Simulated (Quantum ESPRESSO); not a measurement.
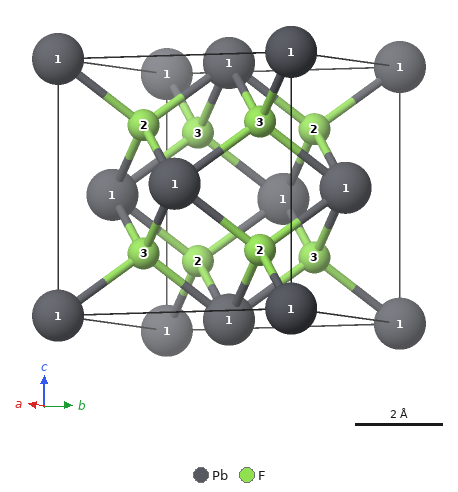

*The structure as given in the input (ball-and-stick view of the cell 4 times as large as that of the calculation, set on its symmetry axes, seen at an oblique angle; atoms are numbered from 1 in the order of the input).*

Near neighbours in the crystal (not all of them lie inside the picture): Pb has 8 F at 2.57 Å; F has 4 Pb at 2.57 Å.

Electronic-structure run of PbF₂ (part 1 of 2)

- system: PbF₂ (Fm-3m, 3 atoms in the cell)
- method: Kohn-Sham DFT of a periodic cell, PBE with D3M, PseudoDojo 0.4.1 SR PBE standard, no spin polarisation (Quantum ESPRESSO 7.5)

The structure derives from an entry of the Crystallography Open Database.

## Log
```
This program is part of the open-source Quantum ESPRESSO suite
     for quantum simulation of materials; please cite
         "P. Giannozzi et al., J. Phys.:Condens. Matter 21 395502 (2009);
         "P. Giannozzi et al., J. Phys.:Condens. Matter 29 465901 (2017);
         "P. Giannozzi et al., J. Chem. Phys. 152 154105 (2020);
          URL
     in publications or presentations arising from this work. More details at

     G-vector sticks info
     --------------------
     sticks:   dense  smooth     PW     G-vecs:    dense   smooth      PW
     Sum        1459    1459    421                36613    36613    5769

     Using Slab Decomposition

     bravais-lattice index     =            2
     lattice parameter (alat)  =      11.2010  a.u.
     unit-cell volume          =     351.3272 (a.u.)^3
     number of atoms/cell      =            3
     number of atomic types    =            2
     number of electrons       =        28.00
     number of Kohn-Sham states=           21
     kinetic-energy cutoff     =      84.0000  Ry
     charge density cutoff     =     336.0000  Ry
     scf convergence threshold =      6.0E-10
     mixing beta               =       0.2000
     number of iterations used =            8  local-TF  mixing
     Exchange-correlation= PBE
                           (   1   4   3   4   0   0   0)

     celldm(1)=  11.201011  celldm(2)=   0.000000  celldm(3)=   0.000000
     celldm(4)=   0.000000  celldm(5)=   0.000000  celldm(6)=   0.000000

     crystal axes: (cart. coord. in units of alat)
               a(1) = (  -0.500000   0.000000   0.500000 )
               a(2) = (   0.000000   0.500000   0.500000 )
               a(3) = (  -0.500000   0.500000   0.000000 )

     reciprocal axes: (cart. coord. in units 2 pi/alat)
               b(1) = ( -1.000000 -1.000000  1.000000 )
               b(2) = (  1.000000  1.000000  1.000000 )
               b(3) = ( -1.000000  1.000000 -1.000000 )

     PseudoPot. # 1 for Pb read from file:
     Pb.upf
     Pseudo is Norm-conserving + core correction, Zval = 14.0
     Generated using ONCVPSP code by D. R. Hamann
     Using radial grid of 1678 points,  6 beta functions with:
                l(1) =   0
                l(2) =   0
                l(3) =   1
                l(4) =   1
                l(5) =   2
                l(6) =   2

     PseudoPot. # 2 for F  read from file:
     F.upf
     Pseudo is Norm-conserving + core correction, Zval =  7.0
     Generated using ONCVPSP code by D. R. Hamann
     Using radial grid of  832 points,  5 beta functions with:
                l(1) =   0
                l(2) =   0
                l(3) =   1
                l(4) =   1
                l(5) =   2

     atomic species   valence    mass     pseudopotential
     Pb               14.00   207.20000     Pb( 1.00)
     F                 7.00    18.99840     F ( 1.00)

     48 Sym. Ops., with inversion, found

   Cartesian axes

     site n.     atom                  positions (alat units)
         1        Pb     tau(   1) = (   0.0000000   0.0000000   0.0000000  )
         2        F      tau(   2) = (  -0.7500000   0.7500000   0.7500000  )
         3        F      tau(   3) = (  -0.2500000   0.2500000   0.2500000  )

     --------------------------------------------
     DFT-D3 Dispersion Correction (3-body terms):
     --------------------------------------------
       Reference C6 values for interpolation:

         atom   Coordination number   C6
         F          0.000            19.38
         F          0.998            14.27
         Pb         0.000          1477.63
         Pb         0.938          1266.00
         Pb         1.936          1088.91
         Pb         2.908          1048.37
         Pb         3.910           910.57

       Values used:

         atom   Coordination number  R0_AB[au]  C6      C8
         Pb         4.996            4.041    910.57 144158.18
         F          2.143            2.173     14.27    244.15
         F          2.143            2.173     14.27    244.15

         Molecular C6 ( Ry / a.u.^6 ) =      1371.82

     number of k points=    29
                       cart. coord. in units 2pi/alat
        k(    1) = (   0.0000000   0.0000000   0.0000000), wk =   0.0039062
        k(    2) = (  -0.1250000   0.1250000  -0.1250000), wk =   0.0312500
        k(    3) = (  -0.2500000   0.2500000  -0.2500000), wk =   0.0312500
        k(    4) = (  -0.3750000   0.3750000  -0.3750000), wk =   0.0312500
        k(    5) = (   0.5000000  -0.5000000   0.5000000), wk =   0.0156250
        k(    6) = (   0.0000000   0.2500000   0.0000000), wk =   0.0234375
        k(    7) = (  -0.1250000   0.3750000  -0.1250000), wk =   0.0937500
        k(    8) = (  -0.2500000   0.5000000  -0.2500000), wk =   0.0937500
        k(    9) = (   0.6250000  -0.3750000   0.6250000), wk =   0.0937500
        k(   10) = (   0.5000000  -0.2500000   0.5000000), wk =   0.0937500
        k(   11) = (   0.3750000  -0.1250000   0.3750000), wk =   0.0937500
        k(   12) = (   0.2500000   0.0000000   0.2500000), wk =   0.0468750
        k(   13) = (   0.0000000   0.5000000   0.0000000), wk =   0.0234375
        k(   14) = (  -0.1250000   0.6250000  -0.1250000), wk =   0.0937500
        k(   15) = (   0.7500000  -0.2500000   0.7500000), wk =   0.0937500
        k(   16) = (   0.6250000  -0.1250000   0.6250000), wk =   0.0937500
        k(   17) = (   0.5000000   0.0000000   0.5000000), wk =   0.0468750
        k(   18) = (   0.0000000   0.7500000   0.0000000), wk =   0.0234375
        k(   19) = (   0.8750000  -0.1250000   0.8750000), wk =   0.0937500
        k(   20) = (   0.7500000   0.0000000   0.7500000), wk =   0.0468750
        k(   21) = (   0.0000000  -1.0000000   0.0000000), wk =   0.0117188
        k(   22) = (  -0.2500000   0.5000000   0.0000000), wk =   0.0937500
        k(   23) = (   0.6250000  -0.3750000   0.8750000), wk =   0.1875000
        k(   24) = (   0.5000000  -0.2500000   0.7500000), wk =   0.0937500
        k(   25) = (   0.7500000  -0.2500000   1.0000000), wk =   0.0937500
        k(   26) = (   0.6250000  -0.1250000   0.8750000), wk =   0.1875000
        k(   27) = (   0.5000000   0.0000000   0.7500000), wk =   0.0937500
        k(   28) = (  -0.2500000  -1.0000000   0.0000000), wk =   0.0468750
        k(   29) = (  -0.5000000  -1.0000000   0.0000000), wk =   0.0234375

     Dense  grid:    36613 G-vectors     FFT dimensions: (  48,  48,  48)

     Initial potential from superposition of free atoms

     starting charge      27.9978, renormalised to      28.0000
     Starting wfcs are   17 randomized atomic wfcs +    4 random wfcs

     Self-consistent Calculation

     iteration #  1     ecut=    84.00 Ry     beta= 0.20
     Davidson diagonalization with overlap
     ethr =  1.00E-02,  avg # of iterations =  5.8

     total energy              =    -239.70161860 Ry
     estimated scf accuracy    <       0.46132591 Ry

     iteration #  2     ecut=    84.00 Ry     beta= 0.20
     Davidson diagonalization with overlap
     ethr =  1.65E-03,  avg # of iterations =  1.0

     total energy              =    -239.57877972 Ry
     estimated scf accuracy    <       0.28130650 Ry

     iteration #  3     ecut=    84.00 Ry     beta= 0.20
     Davidson diagonalization with overlap
     ethr =  1.00E-03,  avg # of iterations =  2.0

     total energy              =    -239.62395645 Ry
     estimated scf accuracy    <       0.02008228 Ry

     iteration #  4     ecut=    84.00 Ry     beta= 0.20
     Davidson diagonalization with overlap
     ethr =  7.17E-05,  avg # of iterations =  3.3

     total energy              =    -239.62142176 Ry
     estimated scf accuracy    <       0.00844550 Ry

     iteration #  5     ecut=    84.00 Ry     beta= 0.20
     Davidson diagonalization with overlap
     ethr =  3.02E-05,  avg # of iterations =  3.1

     total energy              =    -239.62320313 Ry
     estimated scf accuracy    <       0.00089411 Ry

     iteration #  6     ecut=    84.00 Ry     beta= 0.20
     Davidson diagonalization with overlap
     ethr =  3.19E-06,  avg # of iterations =  4.1

     total energy              =    -239.62307559 Ry
     estimated scf accuracy    <       0.00037697 Ry

     iteration #  7     ecut=    84.00 Ry     beta= 0.20
     Davidson diagonalization with overlap
     ethr =  1.35E-06,  avg # of iterations =  2.2

     total energy              =    -239.62314811 Ry
     estimated scf accuracy    <       0.00001238 Ry

     iteration #  8     ecut=    84.00 Ry     beta= 0.20
     Davidson diagonalization with overlap
     ethr =  4.42E-08,  avg # of iterations =  1.5

     total energy              =    -239.62314929 Ry
     estimated scf accuracy    <       0.00000476 Ry

     iteration #  9     ecut=    84.00 Ry     beta= 0.20
     Davidson diagonalization with overlap
     ethr =  1.70E-08,  avg # of iterations =  1.8

     total energy              =    -239.62314854 Ry
     estimated scf accuracy    <       0.00000662 Ry

     iteration # 10     ecut=    84.00 Ry     beta= 0.20
     Davidson diagonalization with overlap
     ethr =  1.70E-08,  avg # of iterations =  1.0

     total energy              =    -239.62314717 Ry
     estimated scf accuracy    <       0.00000357 Ry

     iteration # 11     ecut=    84.00 Ry     beta= 0.20
     Davidson diagonalization with overlap
     ethr =  1.27E-08,  avg # of iterations =  1.9

     total energy              =    -239.62314751 Ry
     estimated scf accuracy    <       0.00000023 Ry

     iteration # 12     ecut=    84.00 Ry     beta= 0.20
     Davidson diagonalization with overlap
     ethr =  8.15E-10,  avg # of iterations =  1.6

     total energy              =    -239.62314752 Ry
     estimated scf accuracy    <          8.3E-09 Ry

     iteration # 13     ecut=    84.00 Ry     beta= 0.20
     Davidson diagonalization with overlap
     ethr =  2.98E-11,  avg # of iterations =  2.0

     total energy              =    -239.62314753 Ry
     estimated scf accuracy    <          8.4E-10 Ry

     iteration # 14     ecut=    84.00 Ry     beta= 0.20
     Davidson diagonalization with overlap
     ethr =  3.00E-12,  avg # of iterations =  2.0

     End of self-consistent calculation

          k = 0.0000 0.0000 0.0000 (  4573 PWs)   bands (ev):

   -15.7592 -15.1375  -9.1023  -9.1023  -9.1023  -9.0469  -9.0469   0.6426
     2.8091   2.8091   2.8091   3.3037   3.3037   3.3037  12.0614  12.0614
    12.0614  15.9402  20.4636  20.4636  22.7980

          k =-0.1250 0.1250-0.1250 (  4579 PWs)   bands (ev):

   -15.7292 -15.1649  -9.0961  -9.0961  -9.0702  -9.0468  -9.0468   0.3788
     2.6826   2.7782   2.7782   3.2789   3.2789   3.7133  11.5306  12.1874
    12.1874  16.8392  20.0484  20.0484  22.3150

          k =-0.2500 0.2500-0.2500 (  4576 PWs)   bands (ev):

   -15.6502 -15.2359  -9.0867  -9.0867  -9.0407  -9.0407  -8.9945  -0.1122
     2.5002   2.7053   2.7053   3.2192   3.2192   4.4291  10.8046  12.4958
    12.4958  18.1581  19.4773  19.4773  21.0627

          k =-0.3750 0.3750-0.3750 (  4570 PWs)   bands (ev):

   -15.5484 -15.3270  -9.0858  -9.0858  -9.0260  -9.0260  -8.9218  -0.4955
     2.3339   2.6343   2.6343   3.1598   3.1598   5.0171  10.4164  12.8106
    12.8106  18.5699  19.1467  19.1467  19.9860

          k = 0.5000-0.5000 0.5000 (  4584 PWs)   bands (ev):

   -15.4716 -15.3988  -9.0869  -9.0869  -9.0183  -9.0183  -8.8925  -0.6350
     2.2643   2.6054   2.6054   3.1353   3.1353   5.2418  10.3137  12.9428
    12.9428  18.5835  19.0501  19.0501  19.5521

          k = 0.0000 0.2500 0.0000 (  4577 PWs)   bands (ev):

   -15.7198 -15.1732  -9.0898  -9.0898  -9.0664  -9.0516  -9.0433   0.2906
     2.6021   2.6021   2.9323   3.3996   3.3996   3.6432  11.3386  12.2495
    12.2495  17.0205  19.4547  20.6281  22.2191

          k =-0.1250 0.3750-0.1250 (  4582 PWs)   bands (ev):

   -15.6588 -15.2273  -9.0780  -9.0779  -9.0525  -9.0372  -9.0095  -0.1151
     2.4165   2.4443   3.0296   3.2669   3.4293   4.2427  10.7831  12.4311
    12.4996  17.4857  19.5396  20.3455  21.7771

          k =-0.2500 0.5000-0.2500 (  4583 PWs)   bands (ev):

   -15.5681 -15.3072  -9.0753  -9.0751  -9.0350  -9.0244  -8.9412  -0.5133
     2.2457   2.3632   2.9456   3.2083   3.3853   4.8712  10.4854  12.5583
    12.7973  17.2442  19.8184  20.1250  21.0313

          k = 0.6250-0.3750 0.6250 (  4558 PWs)   bands (ev):

   -15.4774 -15.3901  -9.0770  -9.0765  -9.0183  -9.0148  -8.9025  -0.7203
     2.1509   2.4012   2.7269   3.2955   3.3012   5.2139  10.4530  12.5713
    12.9783  17.1115  19.3778  20.2100  20.6601

          k = 0.5000-0.2500 0.5000 (  4563 PWs)   bands (ev):

   -15.5043 -15.3652  -9.0770  -9.0753  -9.0283  -9.0103  -8.9124  -0.6713
     2.1879   2.5613   2.5730   3.1867   3.4046   5.1481  10.5008  12.5239
    12.9310  17.3916  19.0611  20.0238  21.0502

          k = 0.3750-0.1250 0.3750 (  4579 PWs)   bands (ev):

   -15.5994 -15.2800  -9.0772  -9.0742  -9.0461  -9.0235  -8.9647  -0.3798
     2.3438   2.5286   2.8018   3.0733   3.4786   4.7093  10.6484  12.4523
    12.6711  17.9338  19.0107  19.8867  21.7277

          k = 0.2500 0.0000 0.2500 (  4561 PWs)   bands (ev):

   -15.6836 -15.2058  -9.0881  -9.0819  -9.0508  -9.0397  -9.0302   0.0528
     2.5466   2.5942   2.9268   3.0775   3.4605   4.1039  11.0526  12.3311
    12.3587  17.7257  19.3558  19.8892  22.3370

          k = 0.0000 0.5000 0.0000 (  4584 PWs)   bands (ev):

   -15.6225 -15.2574  -9.0639  -9.0590  -9.0590  -9.0348  -8.9823  -0.3811
     2.2052   2.2052   3.2442   3.5509   3.5509   4.3118  10.3590  12.6656
    12.6656  16.5222  20.7840  21.0050  21.1120

          k =-0.1250 0.6250-0.1250 (  4580 PWs)   bands (ev):

   -15.5565 -15.3130  -9.0705  -9.0509  -9.0338  -9.0245  -8.9357  -0.7036
     2.0281   2.0651   3.4011   3.4285   3.5763   4.7837  10.1774  12.6840
    12.8926  15.8791  20.6892  20.9106  22.0700

          k = 0.7500-0.2500 0.7500 (  4560 PWs)   bands (ev):

   -15.4834 -15.3773  -9.0708  -9.0529  -9.0184  -9.0000  -8.9128  -0.9070
     1.9241   2.0755   3.1321   3.5178   3.5397   5.1565  10.4653  12.2554
    13.0605  15.7181  20.3131  20.9529  21.9746

          k = 0.6250-0.1250 0.6250 (  4555 PWs)   bands (ev):

   -15.4530 -15.4072  -9.0665  -9.0541  -9.0296  -8.9751  -8.9249  -0.9089
     1.9444   2.2429   2.8318   3.3960   3.6298   5.2356  10.9196  11.7586
    13.0776  16.0749  19.6057  21.0472  22.3794

          k = 0.5000 0.0000 0.5000 (  4564 PWs)   bands (ev):

   -15.5256 -15.3429  -9.0647  -9.0555  -9.0499  -8.9901  -8.9435  -0.7065
     2.1037   2.5235   2.6060   3.2318   3.6329   5.0370  10.7828  12.0293
    12.9192  16.9169  19.0725  20.7118  22.5151

          k = 0.0000 0.7500 0.0000 (  4572 PWs)   bands (ev):

   -15.5222 -15.3387  -9.0773  -9.0273  -9.0273  -9.0262  -8.9018  -0.9321
     1.8640   1.8640   3.5797   3.6734   3.6734   4.8980   9.8273  13.0320
    13.0320  14.9357  19.9332  21.8367  22.8526

          k = 0.8750-0.1250 0.8750 (  4561 PWs)   bands (ev):
```

Timing: the Quantum ESPRESSO run behind this (3 atoms in its input) took 97 s on one thread of Arm Neoverse V2. The host was shared with other jobs.
